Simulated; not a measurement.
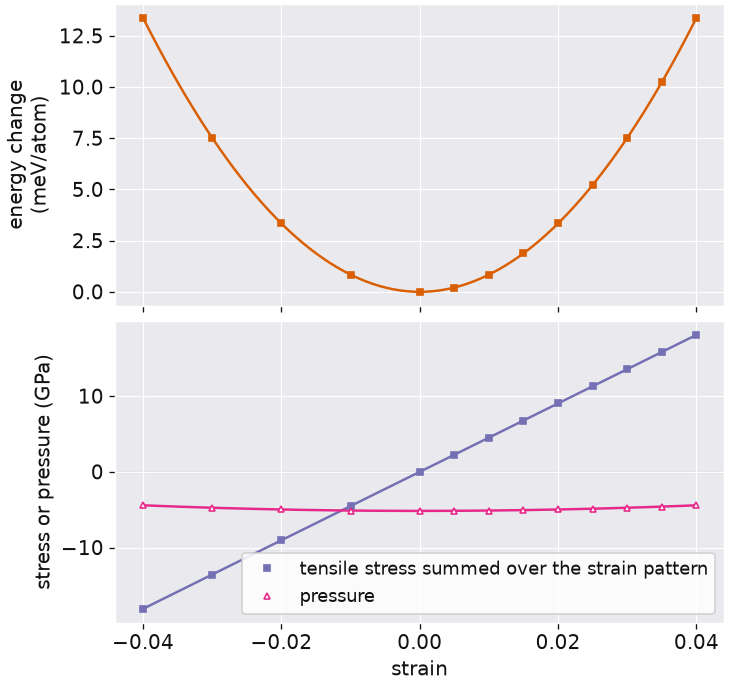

Calculation: homogeneous strain of a crystal along one Voigt pattern with engineering shear, fractional coordinates fixed, by plane-wave density functional theory with PAW datasets, free energies less that of the undisturbed cell, pressure positive in compression; scalar-relativistic. Level: r2SCAN, no spin polarisation.

```json
{"setting": "wave cutoff", "value": "500 eV"}
{"setting": "k mesh", "value": "12×12×12"}
{"setting": "occupations", "value": "Gaussian"}
{"setting": "smearing width", "value": "0.05 eV"}
{"setting": "k shift", "value": "(0, 0, 0) (mesh steps)"}
{"setting": "start", "value": "as given"}
{"setting": "strain pattern", "value": "(0, 0, 0, 0, 1, 0) (xx yy zz yz xz xy with engineering shear)"}
```

The given structure:
```yaml
crystal:
  lattice:
    - [0.00000, 1.81300, 1.81300]
    - [1.81300, 0.00000, 1.81300]
    - [1.81300, 1.81300, 0.00000]
  atoms:
    - { symbol: B, position: [0.00000, 0.00000, 0.00000] }
    - { symbol: N, position: [0.75000, 0.75000, 0.75000] }
```

Energy change, tensile stress summed over the strain pattern and pressure against strain for BN, space group F-43m (No. 216).

The points at strain −0.03, −0.01, 0.02 and 0.04 follow from computed ones by symmetry.

The energy change is 13.38 meV/atom at strain −0.040 and 13.38 meV/atom at 0.040; the lowest computed point is at strain 0.000 (0.00 meV/atom), and no other minimum shows. The tensile stress summed over the strain pattern rises from −18.1 GPa at strain −0.040 to 18.1 GPa at 0.040, and changes sign near 0.000. The pressure goes from −4.419 GPa at strain −0.040 to −4.419 GPa at 0.040, not monotonically, with a low of −5.158 GPa at 0.000. The slope of stress against strain at the start, which at zero pressure is the clamped-ion constant C55, is 452 GPa.

Limits of the calculation: reference crystal is not relaxed.

Cost: 9 of the runs behind this (r2SCAN single point; inputs of 2 atoms) took 7.2 to 33 s of wall time each (median 22 s), on one thread of AMD EPYC (Zen 3). Launch command: `dft run input.yaml --threads 1 --pin off --max-ram 2560MiB --backend cpu --events-out ev --progress --plain --runs-dir out`. The hosts were shared, so the times are rough. The program was a development build.
